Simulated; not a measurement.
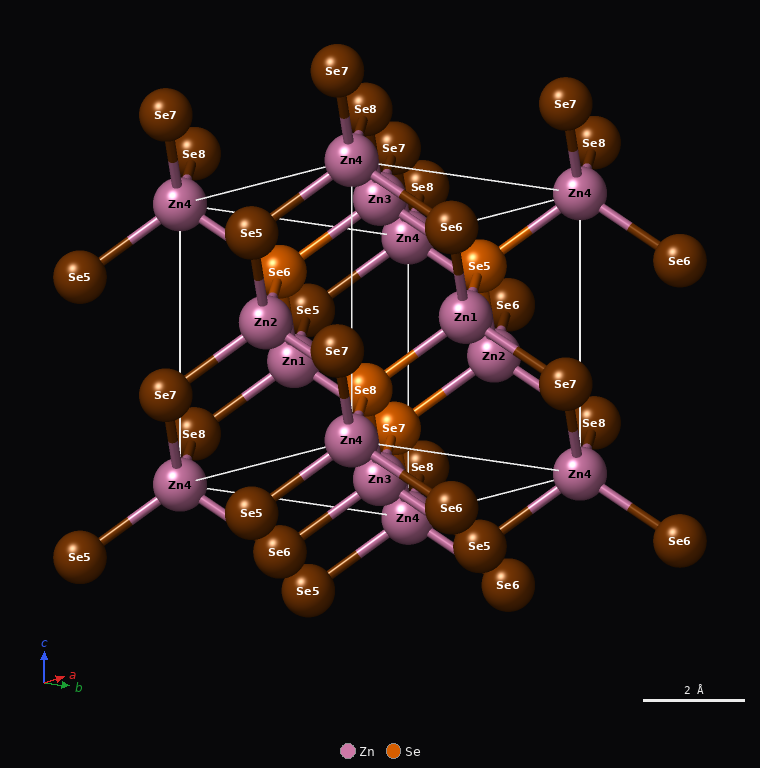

**Figure 1.** The structure as given in the input (ball-and-stick view of the cell of the calculation, seen at an oblique angle; neighbours outside the cell are drawn fainter; atoms are numbered from 1 in the order of the input). An atom can appear more than once, as a periodic image.

**Single-point calculation, with input and output: ZnSe**

ZnSe (8 atoms in the cell), computed with DFT r2SCAN, scalar-relativistic, plane waves, PAW, no spin polarisation.

The structure derives from an entry of the Crystallography Open Database. It belongs to a series of runs on one base structure; here: the relaxed cell repeated 4 times. Figures and captions count atoms from 1; the log counts them from 0 in places.

Log:
```
Engine: dft, x86_64-unknown-linux-gnu
Pseudopotentials: kind: paw
Pseudopotential: Zn, paw, valence charge 12, recommended cutoff 500 eV (meta_gga), Zn.paw
Pseudopotential: Se, paw, valence charge 16, recommended cutoff 500 eV (meta_gga), Se.paw
Functional definition: r2SCAN
  parameter k0 = 0.174
  parameter k1 = 0.065
  parameter a1 = 4.9479
  exchange = r2scan_x(k0 = k0, k1 = k1, a1 = a1)
  correlation = r2scan_c
Crystal: 8 atoms, lattice volume = 182.053 Å³
Basis set: ecut = 500 eV, 4625 PW (Γ), exchange–correlation on 180×180×180 points (64 copies of the dense FFT grid, shifted against one another)
Bands: 68, of which v1, the nominal top of the filled ones, is band 56 counted from 1 (55 counted from 0)
Symmetry: 96 space group operations
Space group: F-43m (ITA 216), of the structure as read, at distance tolerance 5.7e-5 Å
k-points: 20 of 216 (time reversal used)
Non-local potential: Zn, projectors of the file, l = 0: 2, l = 1: 2, l = 2: 3, l = 3: 1
Non-local potential: Se, projectors of the file, l = 0: 2, l = 1: 2, l = 2: 3, l = 3: 1
PAW form: soft (Blöchl's): semilocal exchange-correlation on the pseudo side does not see the compensation charge
PAW frozen core: Zn, regenerated for the run's functional (the file was generated under x = pbe(κ = 0.804, μ = 0.2195149727645171), c = pbe(β = 0.06672455060314922))
PAW frozen core: Se, regenerated for the run's functional (the file was generated under x = pbe(κ = 0.804, μ = 0.2195149727645171), c = pbe(β = 0.06672455060314922))
PAW one-centre angular grid: Zn, 590 points (default); XC on 261 of its mesh's 2673 points in the sphere
PAW one-centre angular grid: Se, 590 points (default); XC on 160 Gauss nodes
Initial density: superposition of atomic densities (neutral atoms: chi_scale 0, normalization atom), corrected by the library's trained network
Initial wavefunctions: pseudopotential atomic-orbital guess
Functional: x = r2scan, c = r2scan; τ floored in thin density (d = 2e-4 eV/Å³)
SCF iter   1: F=—  HF=-35222.010124 eV  |F-HF|=—  |Δ(HF+E_count)|=         —  Δρ=1.40e-2  dr2=1.66e-1  dr2_τ=2.24e-2  ethr=1.77e-3  ⟨swp⟩=6.8  Hψ=5532  notcnv=0  defer=6
preconditioner: auto → Resta (q_TF=auto, 2.516 Å⁻¹)  ε∞=4.8  [insulator: Δε(μ)=1.857 eV  Ē_g=11.917 eV  σ=0.050 eV  W_gap=1.00  n_scr=56 (ndim 8)  ℏωp=23.4 eV  f_vac=0.118  D(μ)=0.00/eV (n_scr^D=0)  ε∞_Penn≈4.8]
SCF iter   2: F=—  HF=-35222.001428 eV  |F-HF|=—  |Δ(HF+E_count)|=   8.70e-3  Δρ=1.94e-3  dr2=6.96e-3  dr2_τ=7.37e-4  ethr=1.48e-4  ⟨swp⟩=2.1  Hψ=2341  notcnv=0  defer=122
SCF iter   3: F=—  HF=-35221.996957 eV  |F-HF|=—  |Δ(HF+E_count)|=   4.47e-3  Δρ=2.99e-3  dr2=8.24e-3  dr2_τ=3.14e-5  ethr=6.22e-6  ⟨swp⟩=2.0  Hψ=2001  notcnv=0  defer=122
SCF iter   4: F=—  HF=-35221.996396 eV  |F-HF|=—  |Δ(HF+E_count)|=   5.61e-4  Δρ=9.69e-4  dr2=1.10e-3  dr2_τ=9.80e-6  ethr=6.22e-6  ⟨swp⟩=2.0  Hψ=2328  notcnv=0  defer=122
SCF iter   5: F=—  HF=-35221.996216 eV  |F-HF|=—  |Δ(HF+E_count)|=   1.80e-4  Δρ=1.93e-4  dr2=7.12e-5  dr2_τ=1.55e-6  ethr=9.83e-7  ⟨swp⟩=2.0  Hψ=2358  notcnv=0  defer=122
SCF iter   6: F=—  HF=-35221.996230 eV  |F-HF|=—  |Δ(HF+E_count)|=   1.40e-5  Δρ=8.80e-5  dr2=1.32e-5  dr2_τ=9.14e-8  ethr=6.36e-8  ⟨swp⟩=3.0  Hψ=1958  notcnv=0  defer=122
SCF iter   7: F=—  HF=-35221.996232 eV  |F-HF|=—  |Δ(HF+E_count)|=   2.02e-6  Δρ=1.24e-5  dr2=2.83e-7  dr2_τ=7.68e-9  ethr=1.18e-8  ⟨swp⟩=2.0  Hψ=1956  notcnv=0  defer=122
SCF iter   8: F=-35221.996232 eV  HF=-35221.996232 eV  |F-HF|=1.29e-8  |Δ(HF+E_count)|=   1.59e-7  Δρ=6.46e-6  dr2=6.42e-8  dr2_τ=5.17e-10  ethr=8.93e-11  ⟨swp⟩=12.1  Hψ=9614  notcnv=0
SCF 1 converged in 8 iterations: F = -35221.996232 eV  dr2 = 6.42e-8
  greatest PAW one-centre occupation: 1.000 electrons in one spin orbital (limit 2), on the Se atom at site 7 (counted from 0), in its partial waves of l = 2
```

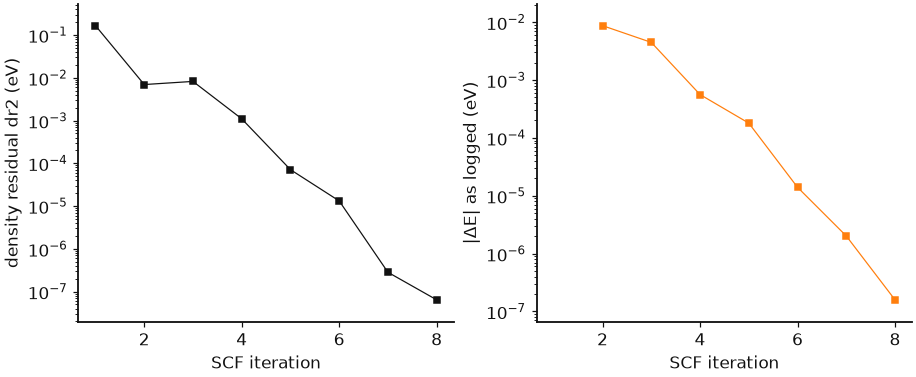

**Figure 2.** Convergence of the self-consistent field: density residual dr2 and size of the energy change against the SCF iteration. The residual falls almost steadily, with no more than small rises.

```
SCF converged after 8 iterations
Free energy (F): -35221.996232 eV
Harris-Foulkes:  -35221.996232 eV  (|F-HF|=1.29e-8)
Internal energy: -35221.996232 eV  (E = F + TS)
E sigma→0 (E₀):  -35221.996232 eV
Fermi energy:    7.397966 eV
--- Per-component energies (eV) ---
  E_band       = -1598.976770
  E_kinetic    = 998.100524
  E_local      = -17591.443257  (includes V_loc(G=0)·N_el)
  E_nonlocal   = 91.804143
  E_hartree    = 8161.894427
  E_xc         = -888.841530
  E_vxc        = -637.026568  (∫ρ·V_xc dr)
  E_paw        = -15101.948675  (= ΣΔE_a)
  E_vpaw       = -816.519654  (= ΣTr[D̂ρ^β])
  E_aug_tail   = -0.000928  (compensation charges beyond the density's cutoff)
  E_vtau       = 32.305090  (kinetic-family band-sum trace: ∫τ·v_τ [+ j·A + Jᵃ·Aᵃ] dr)
  E_ewald      = -10883.771382
  E_core_change = -7.789556  (= ΣΔE_core)
  E_smearing   = -0.000000  (= −TS)
  E_closure    = 0.000000  (closes the sum)
  Σ components = -35221.996232   (vs F -35221.996232, Δ=0.00e0)
--- Forces (eV/Å), atoms counted from 1 ---
  atom   1  Zn     0.00000000     0.00000000     0.00000000
  atom   2  Zn     0.00000000     0.00000000     0.00000000
  atom   3  Zn     0.00000000     0.00000000     0.00000000
  atom   4  Zn     0.00000000     0.00000000    -0.00000000
  atom   5  Se    -0.00000000    -0.00000000    -0.00000000
  atom   6  Se    -0.00000000    -0.00000000     0.00000000
  atom   7  Se    -0.00000000    -0.00000000    -0.00000000
  atom   8  Se    -0.00000000    -0.00000000    -0.00000000
  max |Σ_I F_I| component: 2.45e-16 eV/Å
--- Stress (GPa, compression-positive) ---
       -0.077331       0.000000      -0.000000
       -0.000000      -0.077331       0.000000
       -0.000000      -0.000000      -0.077331
  P = ⅓ Tr σ = -0.0773 GPa (-0.773 kbar)
--- Band table (eV; the first three rows and the last of 20) ---
  k-point 0: bands = ["-41.1083", "-41.1083", "-41.1083", "-41.1082", "-41.1082", "-41.1082", "-41.1077", "-41.1077", "-41.1077", "-41.1077", "-41.1077", "-41.1077", "-41.1023", "-41.1023", "-41.1023", "-41.1022", "-41.1022", "-41.1020", "-41.1020", "-41.1020", "-7.2457", "-6.1498", "-6.1498", "-6.1498", "-0.2257", "-0.2257", "-0.2257", "-0.1720", "-0.1720", "-0.1720", "0.0410", "0.0410", "0.0410", "0.0410", "0.0410", "0.0410", "0.1756", "0.1756", "0.2255", "0.2255", "0.2255", "0.3593", "0.3593", "0.3593", "1.6740", "1.6740", "1.6740", "4.2322", "4.2322", "4.2322", "4.2322", "4.2322", "4.2322", "6.4656", "6.4656", "6.4656", "8.3288", "9.8044", "9.8044", "9.8044", "10.3414", "10.3414", "10.3414", "12.7866", "12.7866", "12.7866", "17.0563", "17.9596"]
  k-point 1: bands = ["-41.1083", "-41.1083", "-41.1083", "-41.1082", "-41.1081", "-41.1081", "-41.1078", "-41.1078", "-41.1078", "-41.1078", "-41.1077", "-41.1077", "-41.1023", "-41.1023", "-41.1023", "-41.1022", "-41.1022", "-41.1020", "-41.1020", "-41.1020", "-7.1828", "-6.2364", "-6.1485", "-6.1485", "-0.2289", "-0.2116", "-0.2116", "-0.1803", "-0.1511", "-0.1511", "0.0183", "0.0183", "0.0277", "0.0277", "0.0510", "0.0510", "0.1703", "0.1790", "0.2173", "0.2173", "0.2221", "0.2761", "0.3906", "0.3906", "1.6907", "1.6907", "1.9793", "4.0786", "4.0786", "4.1045", "4.1045", "4.3525", "4.3525", "5.7762", "6.2617", "6.2617", "9.0798", "9.9278", "10.2254", "10.2254", "10.4805", "10.7434", "10.7434", "12.3886", "13.1053", "13.1053", "17.1185", "17.1185"]
  k-point 2: bands = ["-41.1083", "-41.1082", "-41.1082", "-41.1082", "-41.1080", "-41.1080", "-41.1079", "-41.1079", "-41.1078", "-41.1078", "-41.1077", "-41.1077", "-41.1022", "-41.1022", "-41.1022", "-41.1022", "-41.1021", "-41.1020", "-41.1020", "-41.1020", "-7.0045", "-6.4612", "-6.1459", "-6.1459", "-0.2335", "-0.2044", "-0.1708", "-0.1708", "-0.1127", "-0.1127", "-0.0393", "-0.0393", "0.0061", "0.0061", "0.0862", "0.0862", "0.1577", "0.1790", "0.1881", "0.1903", "0.1903", "0.2130", "0.4502", "0.4502", "1.7302", "1.7302", "2.6974", "3.7868", "3.7868", "3.8700", "3.8700", "4.6810", "4.6928", "4.6928", "5.7694", "5.7694", "10.2428", "10.2873", "10.8169", "11.3097", "11.3097", "11.6113", "11.7413", "11.7413", "13.9425", "13.9425", "15.3609", "15.3609"]
  k-point 19: bands = ["-41.1081", "-41.1081", "-41.1081", "-41.1081", "-41.1079", "-41.1079", "-41.1079", "-41.1079", "-41.1079", "-41.1079", "-41.1079", "-41.1079", "-41.1021", "-41.1021", "-41.1021", "-41.1021", "-41.1021", "-41.1021", "-41.1021", "-41.1021", "-6.4282", "-6.4282", "-6.4282", "-6.4282", "-0.1312", "-0.1312", "-0.1312", "-0.1312", "-0.1312", "-0.1312", "-0.1312", "-0.1312", "0.1939", "0.1939", "0.1939", "0.1939", "0.1939", "0.1939", "0.1939", "0.1939", "0.3356", "0.3356", "0.3356", "0.3356", "1.1638", "1.1638", "1.1638", "1.1638", "5.5817", "5.5817", "5.5817", "5.5817", "5.5817", "5.5817", "5.5817", "5.5817", "9.5177", "9.5177", "9.5177", "9.5177", "13.3374", "13.3374", "13.3374", "13.3374", "13.3374", "13.3374", "13.3374", "13.3374"]
```

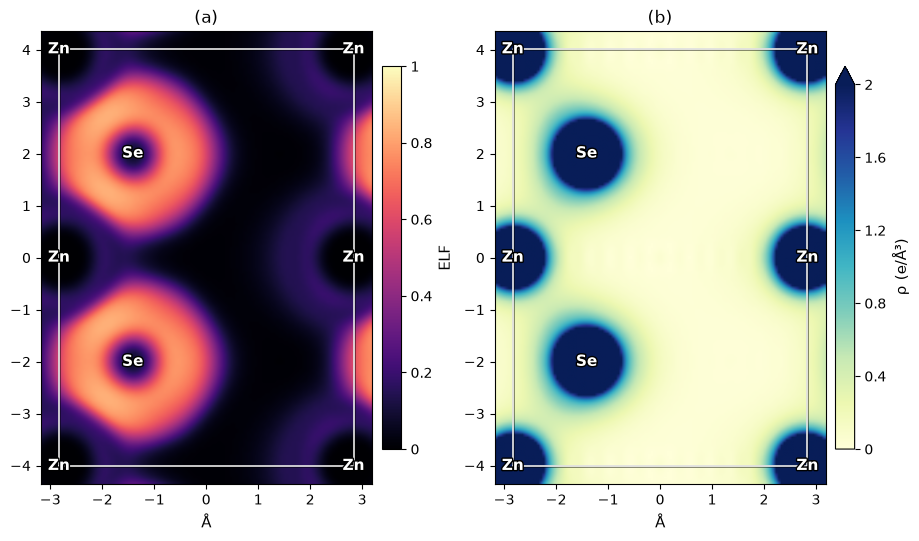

**Figure 3.** (a) ELF; (b) valence charge density (pseudo) on the (110) plane of the conventional cell. Zn–Se (2.45 Å): the density is about 0.47 e/Å³ at the midpoint; the ELF is about 0.60 at the midpoint. The density dies away to nearly zero in the voids. The plotted fields are those of the smooth pseudo-waves, so they aren't physical inside the PAW spheres.

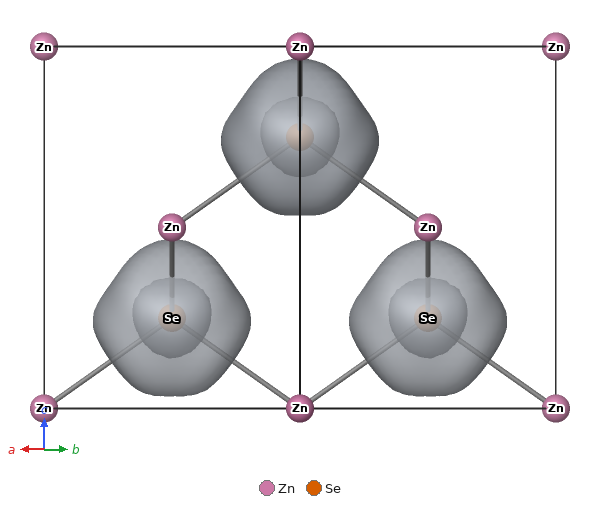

**Figure 4.** Isosurface of the electron localisation function at 0.7 (grey), seen along [110]. Core shells and regions of very low density are left out. Sticks mark near contacts. The outline is the cell set on symmetry axes. Profiles from the grid: Zn–Se (2.45 Å): the ELF is about 0.60 at the midpoint.

The run was set up as follows.

Input file:
```yaml
crystal:
  lattice:
    - [5.6676, 0.0, 0.0]
    - [0.0, -5.6676, 0.0]
    - [0.0, 0.0, -5.6676]
  atoms:
    - { symbol: Zn, position: [0.0, 0.5, 0.5] }
    - { symbol: Zn, position: [0.5, 0.0, 0.5] }
    - { symbol: Zn, position: [0.5, 0.5, 0.0] }
    - { symbol: Zn, position: [0.0, 0.0, 0.0] }
    - { symbol: Se, position: [0.75, 0.75, 0.75] }
    - { symbol: Se, position: [0.25, 0.25, 0.75] }
    - { symbol: Se, position: [0.25, 0.75, 0.25] }
    - { symbol: Se, position: [0.75, 0.25, 0.25] }
basis:
  ecutwfc: 500
kpoints:
  mp_grid: { grid: [6, 6, 6] }
hamiltonian:
  xc: r2scan
scf:
  occupations: { method: gaussian, width: 0.05 }
output:
  forces: true
  stress: true
  eigenvalues: true
  write_density: true
  write_potential: true
  elf: true
  volumetric_format: npy
```

Command:
```bash
dft run input.yaml --threads 1 --pin off --max-ram 2560MiB --backend cpu --events-out ev --progress --plain --runs-dir out
```

Results in brief:

```json
{"quantity": "outcome", "value": "converged"}
{"quantity": "space group (tolerance 0.01 Å)", "value": "F-43m (216)"}
{"quantity": "electrons treated", "value": "112"}
{"quantity": "free energy", "value": "−35221.9962 eV"}
{"quantity": "Fermi energy", "value": "7.398 eV"}
{"quantity": "gap on the k-point mesh", "value": "1.86 eV"}
{"quantity": "pressure", "value": "−0.08 GPa"}
{"quantity": "largest force (length of the vector)", "value": "under 0.001 eV/Å"}
{"quantity": "hardware", "value": "1 thread of Intel Xeon (Granite Rapids), 32 GiB of memory available, shared host"}
{"quantity": "wall time", "value": "25 s"}
{"quantity": "peak memory", "value": "0.84 GiB"}
```
